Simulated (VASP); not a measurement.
The cell of HgTe (P3_121, No. 152). Origin of the cell: a cell listed in the Materials Project, as set up for an electronic-structure calculation.

```cif
data_structure
_symmetry_space_group_name_H-M 'P3_121'
_symmetry_Int_Tables_number 152
_cell_length_a 4.6554
_cell_length_b 4.6554
_cell_length_c 10.4232
_cell_angle_alpha 90.000
_cell_angle_beta 90.000
_cell_angle_gamma 120.000
_cell_volume 195.64
loop_
_atom_site_label
_atom_site_type_symbol
_atom_site_symmetry_multiplicity
_atom_site_Wyckoff_symbol
_atom_site_fract_x
_atom_site_fract_y
_atom_site_fract_z
_atom_site_occupancy
Hg1 Hg 3 a 0.68386 0.00000 0.33333 1
Te1 Te 3 b 0.51443 0.00000 0.83333 1
```

At each point the valence sum V of an Ag+ ion is computed from the anions within 5 Å (s = exp((R0 − d)/b), R0 fitted to published crystal structures with b = 0.37 Å; R0: Ag+–Te 2.313 Å). Points too close to the other cations are excluded (2.2 Å from Hg). Ag+ is a guest here, not part of the formula. This is an empirical screen for pathways, not an energy calculation.

Along which directions could Ag+ move by this screen?

Answer. No path opens below 0.7 v.u. These are grid estimates, good to about 0.1 v.u.

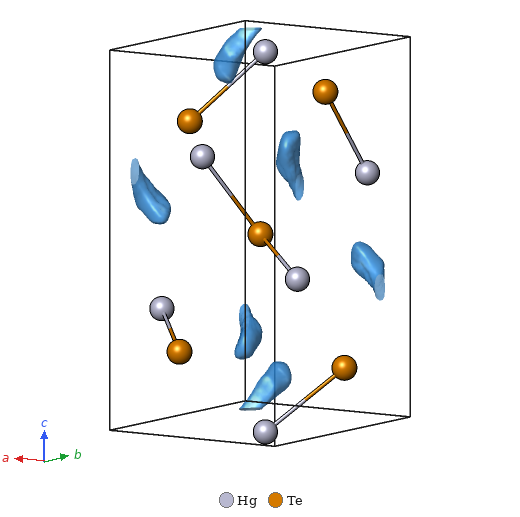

Bond-valence mismatch map for Ag+ in HgTe (P3_121, No. 152): the blue surface encloses the points where |V − 1| < 0.15 v.u. (1×1×1 cells, view from a free direction). Pale faces close the region where the drawn box cuts it.

Time and hardware: the PBE single point behind this (6 atoms in its input) needed 74 s (wall time) on one MPI rank of Intel Xeon 6975P-C (Granite Rapids). Launch command: `mpirun -np 1 vasp_std > vasp.out`. The host was shared, so the time is rough.
